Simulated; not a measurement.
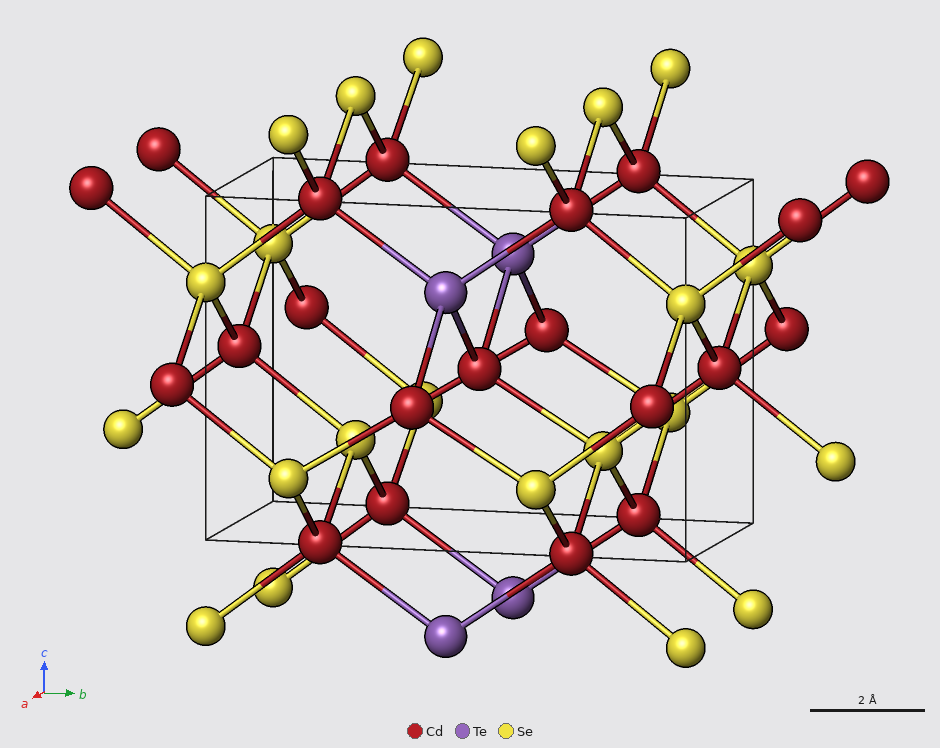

Ball-and-stick representation of a periodic structure, projected slightly off an axis. The parallelepiped is the conventional unit cell. Every bond is drawn to its end, so some atoms lie outside the box.

Cd₄TeSe₃, space group Pmm2 (No. 25), a = 4.38 Å, b = 8.79 Å, c = 6.14 Å, α = 90.00°, β = 90.00°, γ = 90.00°.

Theory: DFT, PBEsol, plane waves, PAW. Numerical settings: an energy cutoff of 420 eV, k-grid 6×2×4, Fermi-Dirac smearing of 0.03 eV, no spin polarisation.

**Predict the gap.**

A semiconductor at this level, with a gap of 0.32 eV, direct.

The initial geometry was a structure listed in the Materials Project. It was relaxed with DFT, PBEsol, plane waves, PAW.

Run time: the PBEsol relaxation behind this (8 atoms in its input) took 66 s on 4 threads of Arm Neoverse V1, with a peak memory of 0.94 GiB. The host was shared, so the time is rough. The program was a development build.
